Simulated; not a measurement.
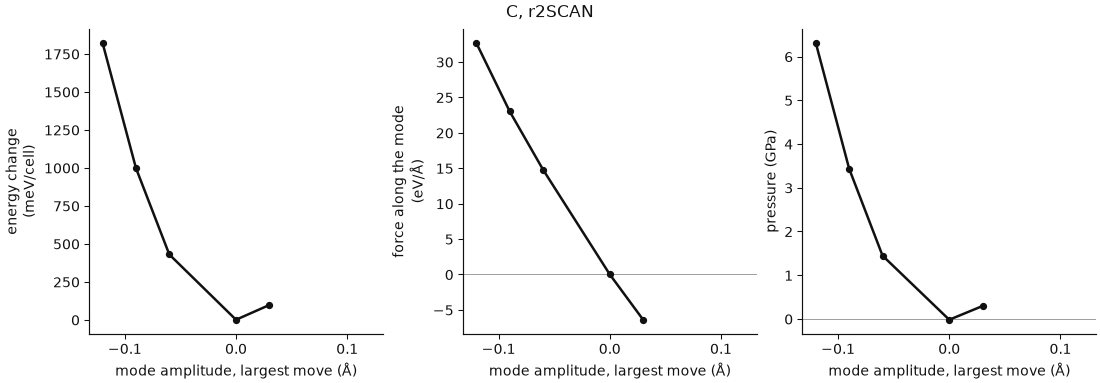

The figure shows the energy change, force along the mode and pressure against mode amplitude for C, space group P6/mmm (No. 191).

Structure:
```yaml
crystal:
  lattice:
    - [2.45596, 0.00000, 0.00000]
    - [-1.22798, 2.12692, 0.00000]
    - [0.00000, 0.00000, 17.04769]
  atoms:
    - { symbol: C, position: [0.33333, 0.66667, 0.00000] }
    - { symbol: C, position: [0.33333, 0.66667, 0.50000] }
    - { symbol: C, position: [0.66667, 0.33333, 0.00000] }
    - { symbol: C, position: [0.66667, 0.33333, 0.50000] }
```

Displacement pattern for amplitude 1 (x, y, z for each atom, in the order of the cell):
| atom | x | y | z |
| --- | --- | --- | --- |
| C1 | 0.71 | 0.71 | 0.00 |
| C2 | 0.00 | 0.00 | 0.00 |
| C3 | −0.71 | −0.71 | 0.00 |
| C4 | 0.00 | 0.00 | 0.00 |

Computed with an electronic-structure code: a normal mode of the cell frozen into a crystal at growing amplitude, by plane-wave density functional theory with PAW datasets, free energies less that of the undisturbed cell, pressure positive in compression; scalar-relativistic. Level: r2SCAN, no spin polarisation.

wave cutoff 500 eV; k mesh 30×30×4; occupations Gaussian; smearing width 0.15 eV; k shift (0, 0, 0) (mesh steps); start relaxed.

The points at mode amplitude 0.09 Å and 0.12 Å are left out of the plot. What values does the calculation give there?

```csv
"mode amplitude, largest move (Å)",energy change (meV/cell),force along the mode (eV/Å),pressure (GPa)
0.09,812.1,-16.8,2.550
0.12,1351.0,-18.8,4.154
```

Time and hardware: 7 of the runs behind this (r2SCAN single point; inputs of 4 atoms) took 32 s to 2.1 min of wall time each (median 1.7 min), on 2 threads of Intel Xeon Platinum 8259CL (Skylake/Cascade Lake). Launch command: `dft run input.yaml --threads 2 --pin off --max-ram 5120MiB --backend cpu --events-out ev --progress --plain --runs-dir out`. The hosts were shared, and the program was a development build.
